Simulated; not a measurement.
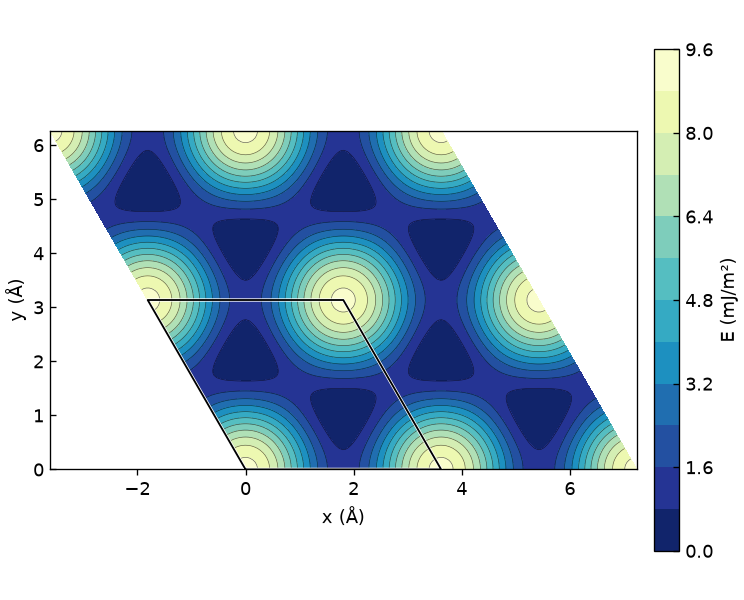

A bilayer of two HfS₂ sheets (1T type), the upper one turned by 180 degrees about the normal (6 atoms in the cell). 
- The upper layer of a bilayer is slid over the lower one; relaxed at each slide: nothing; the origin of the map has S4 above S3; the distance between the facing planes is held at 3.84 Å.
- Places are given modulo a cell vector. The map is drawn in real space over the plane of the slide.
- Grid: 6 × 6 points; 7 points were computed and 29 follow by symmetry.
- All energies are given in mJ/m² relative to the lowest grid point.
- At a held distance the lowest stacking need not be the one that binds best once the distance relaxes.
- Level of theory: DFT PBE+D3(BJ), scalar-relativistic, plane waves, PAW. Settings: cutoff 420 eV, k-mesh 9×9×1, gaussian smearing 0.05 eV, no spin polarisation.

In the figure: filled contours, the outline of one cell of the 2 × 2 shown. Between grid points the surface is interpolated.

The lowest grid point is at (2/6, 4/6) of the cell vectors; the map holds 2 wells of about this depth. The highest grid point, (0/6, 0/6) of the cell vectors, lies 9.1 mJ/m² above the lowest. On the interpolated surface the easiest way out of the lowest well to a well of about the same depth near (4/6, 2/6) of the cell vectors passes a barrier of about 1.1 mJ/m². Facing atoms of the upper layer at the lowest point: S above S of a deeper plane, the Hf behind them above S; at the highest: S above S, the Hf behind them above Hf.

The scan is repeated with relaxation at each point (the heights of all atoms); all else is set up alike. 

Q: How does the landscape change?

A: The lowest place stays at (2/6, 4/6) of the cell vectors. The span from the lowest to the highest grid point grows from 9.1 to 90.8 mJ/m². The easiest pass out of the lowest well goes from about 1.1 to about 18 mJ/m² on the interpolated surfaces. In the new map: facing atoms of the upper layer at the lowest point: S above S of a deeper plane, the Hf behind them above S; at the highest: S above S, the Hf behind them above Hf. The relaxed distance between the facing planes is 2.95 Å at the lowest and 3.42 Å at the highest point.

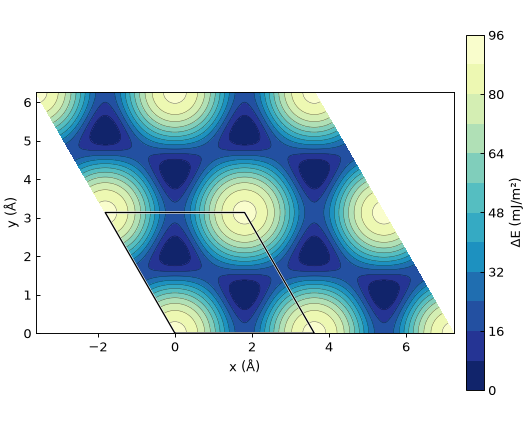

The map after the change, on a colour scale of its own. In the figure: filled contours, the outline of one cell of the 2 × 2 shown. Between grid points the surface is interpolated.

PAW datasets: the set soft_1.

Time and hardware: of two timed runs behind this (inputs of 6 atoms), the shorter needed 3.3 min of wall time and the longer 16 min, on one thread of Intel Xeon Platinum 8259CL (Skylake/Cascade Lake) or Intel Xeon Platinum 8488C (Sapphire Rapids). Launch command: `dft run input.yaml --threads 1 --pin off --max-ram 3072MiB --backend cpu --events-out ev --progress --plain --runs-dir out`. The hosts were shared with other jobs. The program was a development build.
